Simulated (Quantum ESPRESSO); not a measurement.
System: Mn3Si, space group Fm-3m, 4 atoms in the primitive cell.

```
Mn Si
1.0
     0.00000    2.86100    2.86100
     2.86100    0.00000    2.86100
     2.86100    2.86100    0.00000
Mn Si
3 1
Direct
  0.75000 0.75000 0.75000
  0.25000 0.25000 0.25000
  0.50000 0.50000 0.50000
  0.00000 0.00000 0.00000
```

Level of theory: PBEsol, Mn d U = 1 eV, GBRV 1.5 PBEsol, collinear spin, ferromagnetic start, no spin-orbit coupling, 7×7×7 k mesh in the self-consistent step, 612 eV cutoff, Fermi-Dirac smearing of 0.05 eV; code Quantum ESPRESSO.

Predict the main features of the density of states.

It is a metal. The density of states at the Fermi level is about 4.5 per eV and cell (mean within 0.25 eV), or 1.1 per atom. At the Fermi level spin up gives about 2.5 and spin down about 2 states per eV, a polarisation (up − down)/(up + down) of about 0.1. The two spin channels differ: the cell has a net moment of 6.9 μB, with spin up in the majority.

The density of states was taken with the optimised tetrahedron method. The run ends ferromagnetic, with 6.89 μB a cell. The U is typed as a test and isn't derived for this compound. The magnetic state is the one that this start led to; another may lie lower. The k mesh is thin for a metal, so its Fermi level is uncertain. The k mesh is thin for a density of states, so fine features aren't converged.

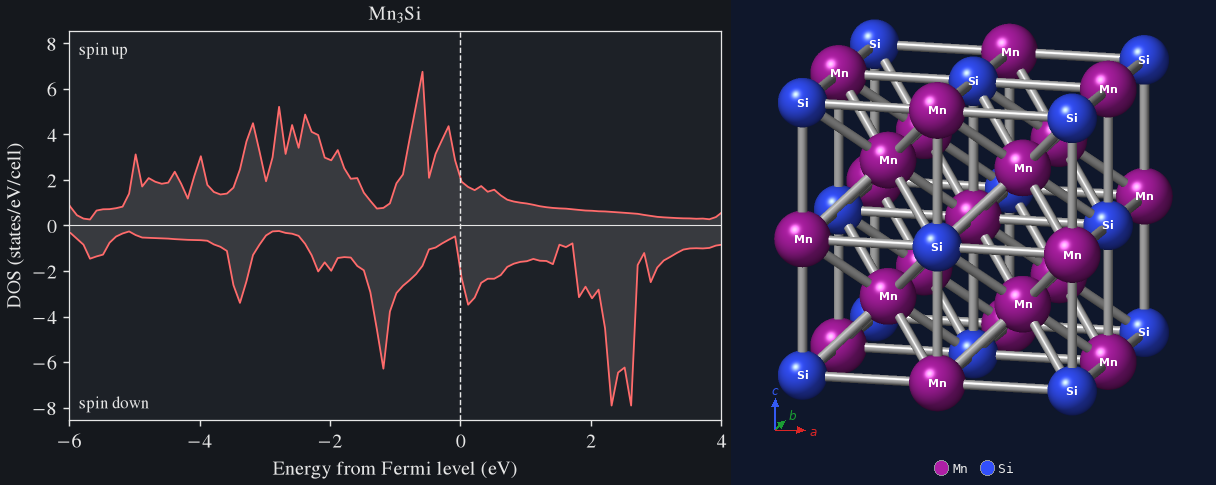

Density of states, beside the structure. Energies are counted from the Fermi level. Spin-down states are drawn negative.

Timing: the Quantum ESPRESSO run behind this (4 atoms in its input) needed 2.2 min on 2 MPI ranks of Arm Neoverse V2. The host was shared with other jobs, which can slow a run. The version of Quantum ESPRESSO was 7.5.
